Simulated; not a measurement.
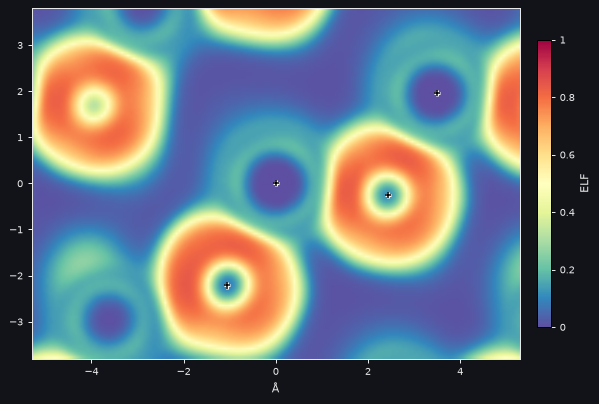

The ELF on a plane through atoms (crosses mark nuclei in the plane).

Computed with an electronic-structure code, DFT r2SCAN, scalar-relativistic, plane waves, PAW.

Candidates:
A. ZnSe, a = 4.01 Å, b = 4.01 Å, c = 9.89 Å, α = 86.52°, β = 83.02°, γ = 60.00°. Space group P1; not relaxed (largest force 0.8 eV/Å).
B. GeS, a = 10.83 Å, b = 3.59 Å, c = 4.55 Å, α = 90.00°, β = 90.00°, γ = 90.00°. Space group Pnma.

> Which candidate gave the map?

Candidate A: ZnSe on the (11̄0) plane of the conventional cell, which holds Zn and Se. Zn–Se (2.45 Å): the ELF is about 0.60 at the midpoint.

Time and hardware: of two timed runs behind this, the shorter took 1.7 min of wall time and the longer 2.1 min, on 2 threads of Intel Xeon 6975P-C (Granite Rapids) or Intel Xeon Platinum 8259CL (Skylake/Cascade Lake). Shared hosts; development build.
